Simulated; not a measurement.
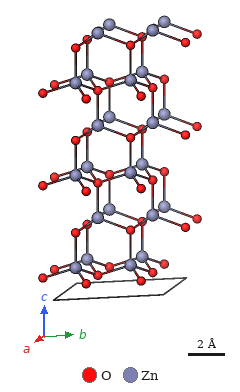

Starting structure of a slab of composition ZnO (cut from the P6_3mc phase). Style: ball-and-stick. Shown: the 2 × 2 repeat of the cell, outlined in the plane, without the vacuum, slightly off an axis.

Case: (0 0 1) slab, atoms relaxed. The slab is the (0 0 1) face of ZnO.

These are results of DFT PBE, scalar-relativistic, plane waves, PAW, not measurements.

The input:
```yaml
crystal:
  lattice:
    - [3.2794753228, 0.0, 0.0]
    - [-1.6397376614, 2.8401089406, 0.0]
    - [0.0, 0.0, 28.872794083]
  atoms:
    - { symbol: O, position: [0.3333333333, 0.6666666667, 0.2597601042] }
    - { symbol: Zn, position: [0.6666666667, 0.3333333333, 0.281925189] }
    - { symbol: O, position: [0.6666666667, 0.3333333333, 0.3514230456] }
    - { symbol: Zn, position: [0.3333333333, 0.6666666667, 0.3735881303] }
    - { symbol: O, position: [0.3333333333, 0.6666666667, 0.4430859869] }
    - { symbol: Zn, position: [0.6666666667, 0.3333333333, 0.4652510717] }
    - { symbol: O, position: [0.6666666667, 0.3333333333, 0.5347489283] }
    - { symbol: Zn, position: [0.3333333333, 0.6666666667, 0.5569140131] }
    - { symbol: O, position: [0.3333333333, 0.6666666667, 0.6264118697] }
    - { symbol: Zn, position: [0.6666666667, 0.3333333333, 0.6485769544] }
    - { symbol: O, position: [0.6666666667, 0.3333333333, 0.718074811] }
    - { symbol: Zn, position: [0.3333333333, 0.6666666667, 0.7402398958] }
basis:
  ecutwfc: 420
kpoints:
  mp_grid: { grid: [9, 9, 1] }
hamiltonian:
  xc: pbe
scf:
  occupations: { method: gaussian, width: 0.05 }
output:
  forces: true
  eigenvalues: true
  write_density: true
  write_potential: true
  elf: true
  volumetric_format: npy
relax:
  adjacent_minimum: "off"
  f_tol: 0.02
  max_steps: 60
efield:
  axis: 3
  dipole_correction: true
  ramp_width: 0.04
```

Run as
```bash
dft run input.yaml --threads 1 --pin off --max-ram 2560MiB --backend cpu --events-out ev --progress --plain --runs-dir out
```

Q: What does the optimiser find from here?

A: Zn12 moves most relative to the structure's centre: 0.65 Å along the normal (−c). Largest moves by element: Zn 0.65 Å, O 0.59 Å. The cell stays as it was. Near-neighbour distances that change, for instance: Zn4–O5 2.007 → 2.549 Å, Zn6–O7 2.007 → 2.536 Å, Zn8–O9 2.007 → 2.534 Å, Zn10–O11 2.007 → 2.523 Å. Bond angles that change, for instance: Zn8–O7–Zn8 110.3° → 120.0°, O7–Zn8–O7 110.3° → 120.0°. After 9 accepted moves (12 points after the start) the energy has fallen by 0.583 eV per cell of the calculation. Largest force component: 1.4 eV/Å at the start, 0.012 eV/Å at the end. The line search rejected the trial steps at points 5, 8, 10 of the run, counted from 0.

After the run, drawn alike:

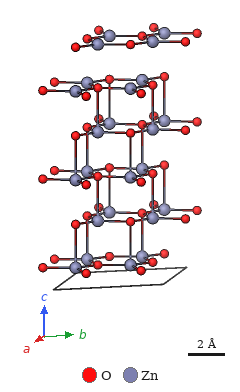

The PBE relaxation behind this (12 atoms in its input) took 8.4 min on one thread of Arm Neoverse V2, with a peak memory of 0.52 GiB. The host was shared, and the program was a development build.
